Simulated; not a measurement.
# Calculations on F

## 1. Relaxation

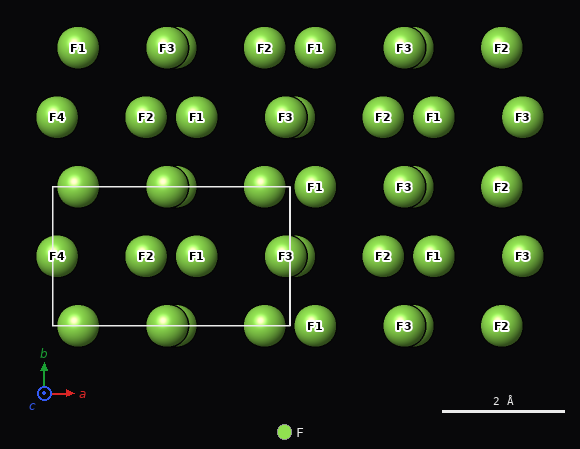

Solid F (set up in C2/m), before the relaxation. The picture is a ball-and-stick view of the conventional cell (2 times the calculation's cell), repeated 2 × 2 × 1 with one cell outlined, seen along the c axis. Lengths and directions refer to the drawn axes.

Case: relaxed at 90 GPa.

Theory: DFT r2SCAN, scalar-relativistic, plane waves, PAW.

Input file:
```yaml
crystal:
  lattice:
    - [2.0338197966, -1.1487616831, -0.0957105929]
    - [2.0338197966, 1.1487616831, -0.0957105929]
    - [-1.354116961, 0.0, 5.8199051876]
  atoms:
    - { symbol: F, position: [0.1068150363, 0.1068150363, 0.1082099817] }
    - { symbol: F, position: [0.8931849637, 0.8931849637, 0.8917900183] }
    - { symbol: F, position: [0.4819468423, 0.4819468423, 0.6084738086] }
    - { symbol: F, position: [0.5180531577, 0.5180531577, 0.3915261914] }
basis:
  ecutwfc: 500
kpoints:
  mp_grid: { grid: [12, 12, 4] }
hamiltonian:
  xc: r2scan
scf:
  occupations: { method: gaussian, width: 0.02 }
output:
  forces: true
  stress: true
  eigenvalues: true
relax:
  adjacent_minimum: "off"
  f_tol: 0.008
  max_steps: 50
  cell: { stress_tol: 0.08, p_target: 90.0 }
```

Command:
```bash
dft run input.yaml --threads 1 --pin off --max-ram 2560MiB --backend cpu --events-out ev --progress --plain --runs-dir out
```

> What does the optimiser find from here?

Over 5 accepted moves (7 points after the start) the energy rises by 0.640 eV per cell of the calculation. With the target pressure of 90 GPa, the enthalpy E + pV changes by −0.116 eV per cell of the calculation. Largest force component: 1.1 eV/Å at the start, 0.004 eV/Å at the end. The pressure goes from 77.57 to 90.00 GPa. At 2 points the geometry stayed and the basis and grid were re-selected for the new cell (energy shift of 4.0 meV per cell of the calculation at most each time). The largest moves relative to the cell, 0.021 Å, are those of F1 and F2. F2 goes along [−3 0 −1]. The volume changes by −5.0 %, with a 4.072 → 3.984 Å (−2.2 %), b 2.298 → 2.243 Å (−2.4 %), c 5.975 → 5.936 Å (−0.7 %), β 105.8° → 105.6°. Near-neighbour distances that change, for instance: F1–F2 1.348 → 1.372 Å, F3–F4 1.344 → 1.367 Å. The space group stays C2/m (No. 12). Cost: 85 s on 1 thread of Arm Neoverse V1, on a shared host, peak memory 0.41 GiB.

Step by step:

```tsv
step	E − E(0), meV/atom	largest force component, eV/Å	pressure, GPa	volume, Å³/atom	note
0	0.00	1.1476	77.57	6.724	
1	208.02	0.4410	96.60	6.305	
2	160.18	0.2138	90.82	6.386	
3	160.64	0.0221	90.08	6.385	
4	160.18	0.0028	90.02	6.386	
5	161.17	0.0028	90.16	6.386	same geometry, new basis
6	160.13	0.0042	90.00	6.388	
7	160.12	0.0040	90.00	6.388	same geometry, new basis
```

The end point in the same view:

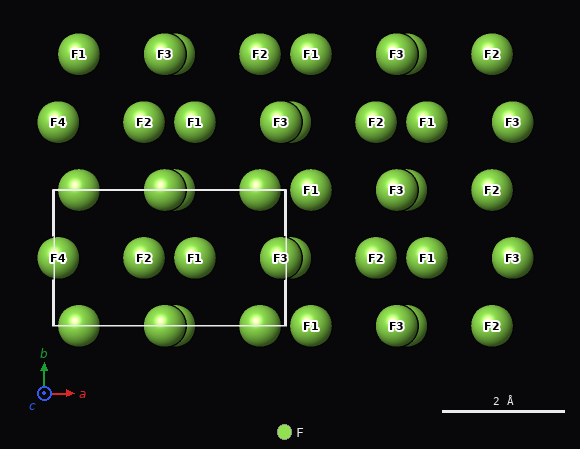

Limits of the set-up: without a dispersion correction the spacing of layers or molecules that only dispersion holds together is unreliable.

## 2. Relaxation

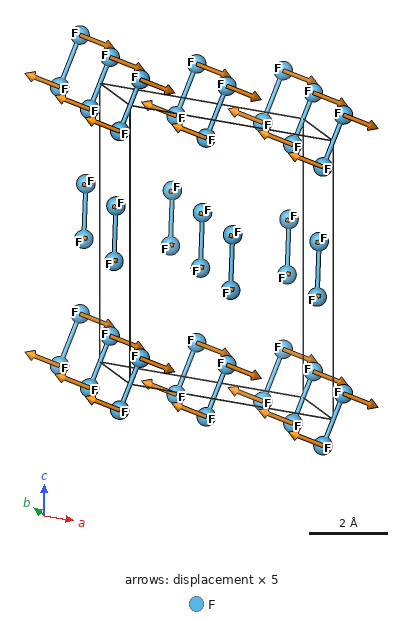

A relaxation of a crystal of F (set up in C2/m) (coarse preliminary run). The starting structure is drawn; orange arrows show the displacements (the part carried along by the change of the cell is left out), 5 times their true length.

Style: ball-and-stick. Shown: the conventional cell (2 times the calculation's cell), repeated 1 × 2 × 1 with one cell outlined, slightly off an axis. Lengths and directions refer to the drawn axes.

Theory: DFT r2SCAN, scalar-relativistic, plane waves, PAW. Settings: plane-wave cutoff 500 eV; k-point mesh 8 × 8 × 4; occupations gaussian; smearing width 0.1 eV; no spin polarisation; cell and atoms relaxed; force threshold 0.05 eV/Å; at most 80 steps.

> Describe the change and its energy.

The largest moves relative to the cell, 0.20 Å, are those of F atoms. The drawn cell changes as follows: a 5.500 → 5.449 Å (−0.9 %), b 3.280 → 3.134 Å (−4.5 %), c 7.284 → 7.197 Å (−1.2 %), β 102.2° → 108.1°; the volume changes by −9.0 %. Some distances before and after: F–F 1.446 → 1.400 Å. The space group stays C2/m (No. 12). Over 6 accepted moves (7 points after the start) the energy falls by 20.9 meV per atom. Largest force component: 1.5 eV/Å at the start, 0.048 eV/Å at the end. Pressure: −3.85 GPa at the start and −0.07 GPa at the end. The SCF was repeated once at an unchanged geometry on a basis and grid sized afresh for the cell, which shifted the energy by 2.3 meV per atom at most. The run took 97 s on 1 thread of Arm Neoverse V1, on a shared host, peak memory 0.51 GiB.

Limits of the set-up: without a dispersion correction the spacing of layers or molecules that only dispersion holds together is unreliable.

## 3. A change

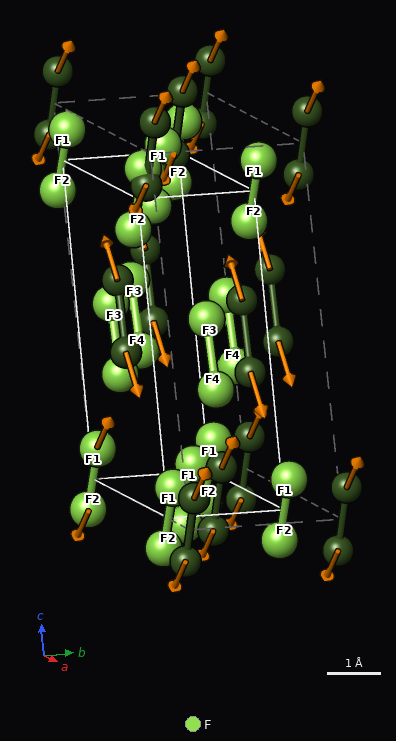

Crystalline F (set up in C2/m), drawn pale, and a changed version of it, drawn solid. The orange arrows show how the atoms are displaced (without the part that the change of the cell carries along), magnified 10 times. The picture is a ball-and-stick view of the conventional cell (2 times the calculation's cell), seen slightly off an axis. Lengths and directions refer to the drawn axes.

Theory: DFT r2SCAN, scalar-relativistic, plane waves, PAW. Settings: plane-wave cutoff 500 eV; occupations gaussian; smearing width 0.02 eV; no spin polarisation. The k-mesh is chosen for each cell (8×8×4, 12×12×4).

Q: What was done to the structure, and with what result?

A: The crystal is put under a hydrostatic pressure of 50 GPa. Cell and atoms are relaxed at that pressure. It costs 482 meV per atom. (The two runs use different k-meshes.) The pressure goes from 0.0 to 50.0 GPa. The volume changes by −49.5 %, with a 5.370 → 4.182 Å (−22.1 %), b 3.103 → 2.360 Å (−24.0 %), c 7.255 → 6.137 Å (−15.4 %), β 107.5° → 105.8°. The largest moves relative to the cell, 0.11 Å, are those of F1, F2, F3 and F4. F4 goes along [1 0 −1]. Some distances before and after: F–F 1.399 → 1.380 to 1.384 Å. The space group stays C2/m (No. 12).

Limits of the set-up: without a dispersion correction the spacing of layers or molecules that only dispersion holds together is unreliable.
